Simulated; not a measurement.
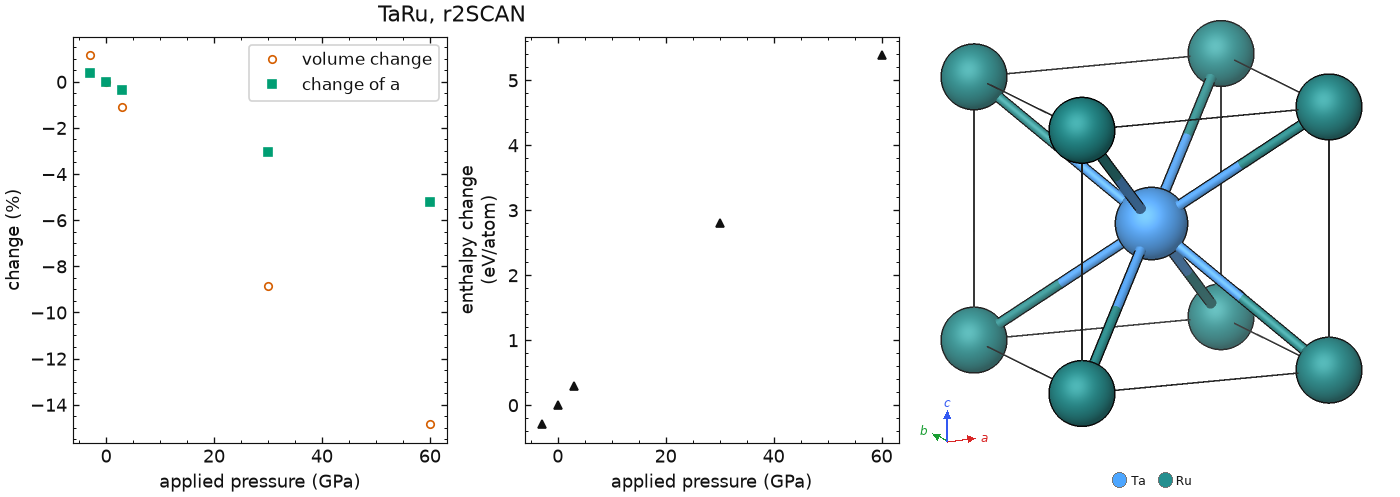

The picture above shows the volume change, change of a and enthalpy change against applied pressure for TaRu, space group Pm-3m (No. 221). The conventional cell is drawn beside the plot.

The given structure:
```yaml
crystal:
  lattice:
    - [3.15490, 0.00000, 0.00000]
    - [0.00000, 3.15490, 0.00000]
    - [0.00000, 0.00000, 3.15490]
  atoms:
    - { symbol: Ta, position: [0.50000, 0.50000, 0.50000] }
    - { symbol: Ru, position: [0.00000, 0.00000, 0.00000] }
```

Method: volume, enthalpy and cell of a crystal along a series of hydrostatic pressures at zero temperature, keeping its symmetry; changes are against the given cell; the k mesh follows the cell and the gap; plane waves with PAW datasets, Γ-centred k mesh; energies extrapolated to zero smearing. Level: r2SCAN, no spin polarisation.

wave cutoff 500 eV; occupations Gaussian; k mesh at zero pressure 14×14×14; smearing width at zero pressure 0.1 eV.

The change of b equals the change of a; the change of c equals the change of a.

The points at applied pressure 8 GPa and 15 GPa are left out of the plot. What values does the calculation give there?

```tsv
applied pressure (GPa)	volume change (%)	change of a (%)	enthalpy change (eV/atom)
8	-2.79	-0.94	0.77
15	-4.93	-1.67	1.43
```

Timing: 7 timed runs behind this (inputs of 2 atoms) took 27 to 45 s of wall time each (median 28 s), on one thread of Arm Neoverse V2 or Intel Xeon Platinum 8259CL (Skylake/Cascade Lake). For example: r2SCAN cell relaxation, 45 s. Launch command: `dft run input.yaml --threads 1 --pin off --max-ram 2560MiB --backend cpu --events-out ev --progress --plain --runs-dir out`. The hosts were shared, and the program was a development build.
